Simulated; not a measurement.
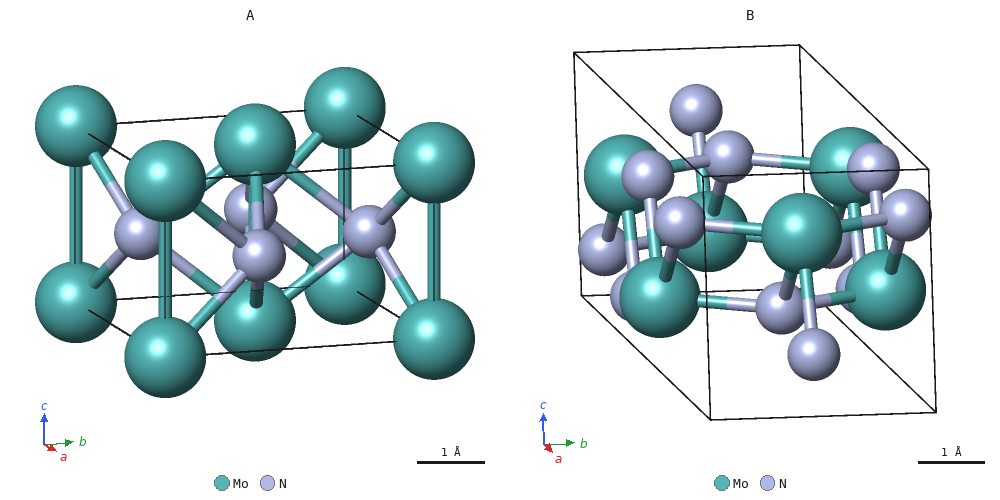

Two structures of MoN₂, each relaxed (cell and atoms) at zero pressure; conventional cells in solid outline, small ones repeated, each panel with its own scale. Alike in all runs: unnamed code; functional PBEsol; potentials built-in PAW; cutoff 420 eV; occupations fermi-dirac, width 0.05 eV; no spin polarisation; no spin-orbit coupling. The k meshes have like spacings.

Give the type and space group of each panel.

A: 6 atoms a cell on a primitive tetragonal lattice, P4/mbm; B: 12 atoms a cell on a base-centred monoclinic lattice, C2/m.

Which of these is lowest in energy, and how far above it do the others lie?

A, then B (+91 meV/atom), static energies at zero smearing.

Collect the results in a table.

| panel | space group | E − E(lowest) (meV/atom) | volume (Å³/atom) |
| --- | --- | --- | --- |
| A | P4/mbm | 0 | 8.4 |
| B | C2/m | 91 | 11.6 |

The starts are database entries or structure types tried for this composition, and the most stable form need not be among them.

Caveat: the plane-wave basis is chosen anew once the cell has moved, so the energies of steps on either side of that aren't comparable.

Of two timed runs behind this (PBEsol cell relaxation; inputs of 6 atoms), the shorter took 31 s of wall time and the longer 2 min, on 1 to 2 threads of AMD EPYC 9R45 (Zen 5) or Intel Xeon at 2.3 GHz. The hosts were shared, and the program was a development build.
